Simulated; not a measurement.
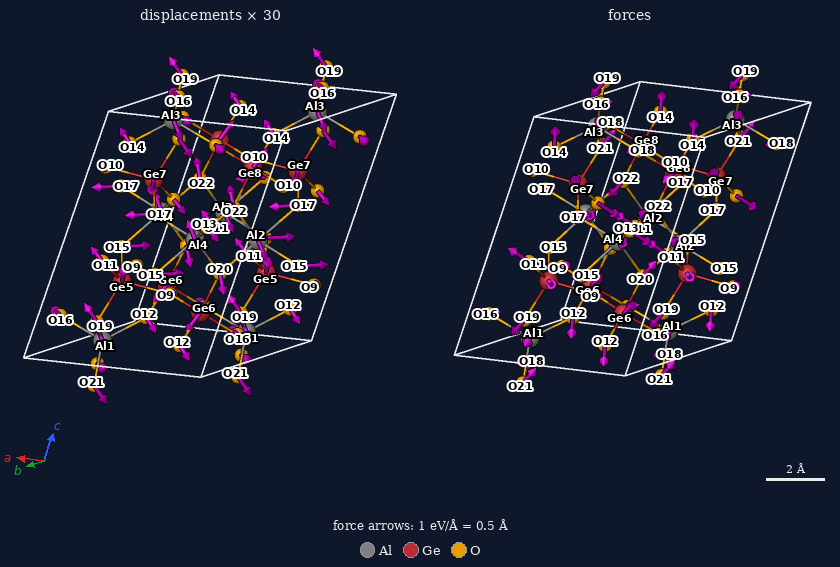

Left: a symmetric starting cell of Al2Ge2O7, with purple arrows for the displacements applied to it (without the part that the change of the cell carries along). Right: the displaced structure with the computed forces. Besides, the cell is strained by −2.3 % along [3 0 2], −3.9 % along b, −4.4 % along [1 0 −1] (volume −10.2 %). A ball-and-stick model of the conventional cell (2 times the calculation's cell), seen from a free direction. Lengths and directions refer to the drawn axes.

Theory: DFT r2SCAN, scalar-relativistic, plane waves, PAW. Settings: plane-wave cutoff 500 eV; k-point mesh 6 × 6 × 4; occupations gaussian; smearing width 0.02 eV; no spin polarisation.

Question: Describe the distortion and the response.

Answer: Atoms are displaced by up to 0.04 Å (root mean square over those that move 0.03 Å) relative to the cell: Al3 0.03 Å along [−1 0 −1], Ge6 0.03 Å along [1 2 −3], O17 0.04 Å along [1 1 0]. No relaxation follows. The starting cell wasn't computed here and needn't be at equilibrium, so the pressure needn't be due to the change alone. The pressure is 28.2 GPa (not all of it need come from the change, since the unchanged cell can be under pressure at this level too). The principal stresses (compression positive) are 31.5 GPa along b, 30.2 GPa along [2 0 −3], 23.0 GPa along [2 0 1]. The largest forces, 2.2 eV/Å, act on O11, O12, O13 and O14; on O11 it points along [3 3 2]. The forces have little in common with the displacements (cosine −0.18). Near-neighbour distances before and after: Al–O 1.903 → 1.804 Å, Ge–O 1.696 → 1.622 Å, Al–O 1.748 → 1.674 Å, Al–O 1.932 → 1.864 Å. The space group stays C2/c (No. 15).

Run time: the r2SCAN single point behind this (22 atoms in its input) took 45 s (wall time) on 4 threads of Arm Neoverse V2, with a peak memory of 1.9 GiB. The command was `dft run input.yaml --threads 4 --pin off --max-ram 7168MiB --backend cpu --events-out ev --progress --plain --runs-dir out`. The host was shared with other jobs. The program was a development build.
